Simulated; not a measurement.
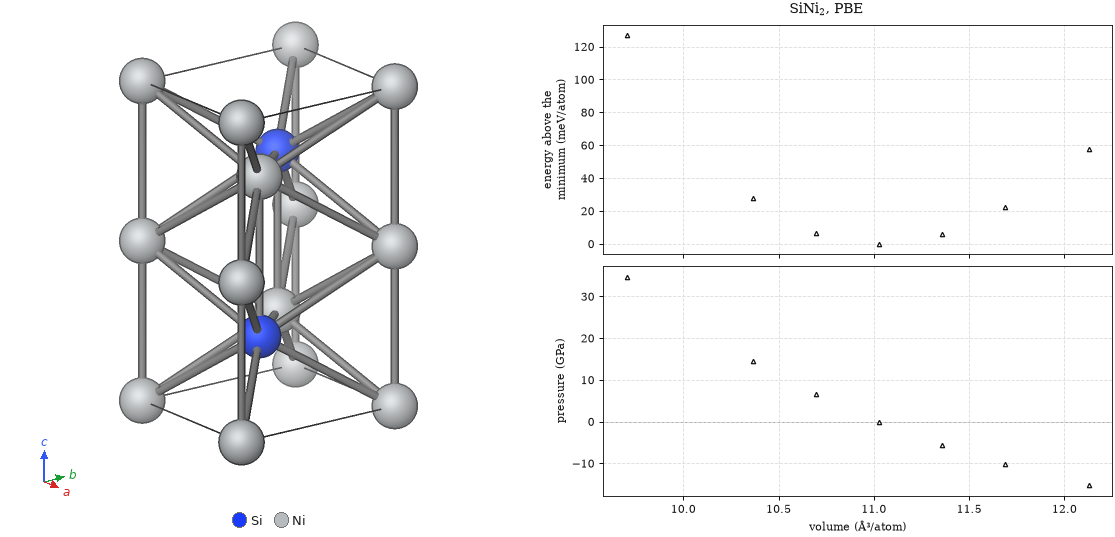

The figure shows the energy above the minimum and pressure against volume for SiNi₂, space group P6_3/mmc (No. 194). The conventional cell is drawn beside the plot.

Structure:
```
Si Ni
1.0
     3.91193    0.00000    0.00000
    -1.95596    3.38783    0.00000
     0.00000    0.00000    4.99145
Si Ni
2 4
Cartesian
  0.0000 2.2586 3.7436
  1.9560 1.1293 1.2479
  0.0000 0.0000 0.0000
  0.0000 0.0000 2.4957
  0.0000 2.2586 1.2479
  1.9560 1.1293 3.7436
```

Method: third-order Birch-Murnaghan fit to density functional energies at scaled volumes of the given relaxed cell, shape and atoms relaxed at each volume (as far as symmetry leaves them free); energies count from the fitted minimum; plane waves with PAW datasets, Γ-centred k mesh. Level: PBE, no spin polarisation.

wave cutoff 420 eV; k mesh 12×12×8; occupations Gaussian; smearing width 0.1 eV.

The point at volume 10.033 Å³/atom is left out of the plot. What does the calculation give there?

```csv
volume (Å³/atom),energy above the minimum (meV/atom),pressure (GPa)
10.033,66.9,23.71
```

Limits of the calculation: no spin polarisation, a magnetic state may lie lower.

Wall-clock times with 6 atoms in the input, where recorded: PBE cell relaxation, 64 s; PBE fixed-volume relaxation (7 runs), 57 to 78 s each. They ran on one thread of Arm Neoverse V2. Each time covers all that its run computed. The hosts were shared, so the times are rough. The program was a development build.
